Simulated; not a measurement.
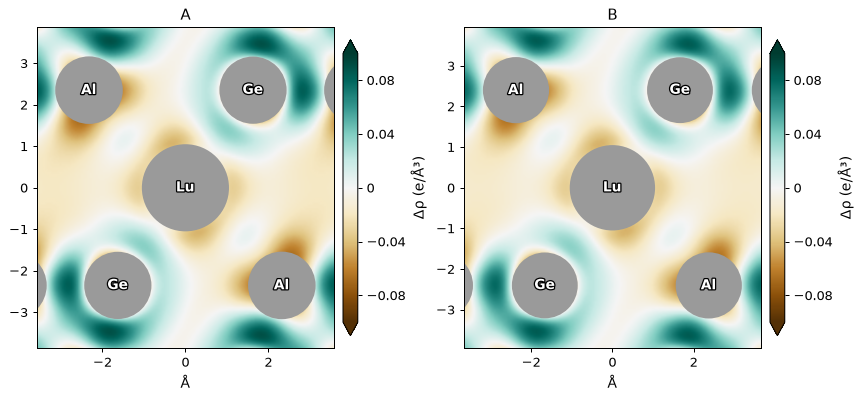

LuAl2Ge2: deformation density on the (110) plane of the conventional cell at two volumes, with the same fractional coordinates and one colour scale. Grey discs cover the cores. Panel A has 94 % of the volume of panel B.

Space group P-3m1.

These are results of an electronic-structure code, DFT PBE, scalar-relativistic, plane waves, PAW, not measurements.

Question: What changes between the database cell and the scaled one?

Answer: From B to A, Al–Ge goes from 2.50 to 2.45 Å, and Δρ at its midpoint from +0.08 to +0.09 e/Å³.
- From B to A, Ge–Lu goes from 2.92 to 2.86 Å, and Δρ at its midpoint stays at +0.02 e/Å³.
- The pressure is 2.3 GPa in B and 8.3 GPa in A.
- The rearranged charge is 0.21 e an atom in B and 0.21 e in A.

Run times: 53 s (base cell) and 54 s (scaled cell), on 2 threads of Arm Neoverse N1 (shared host).
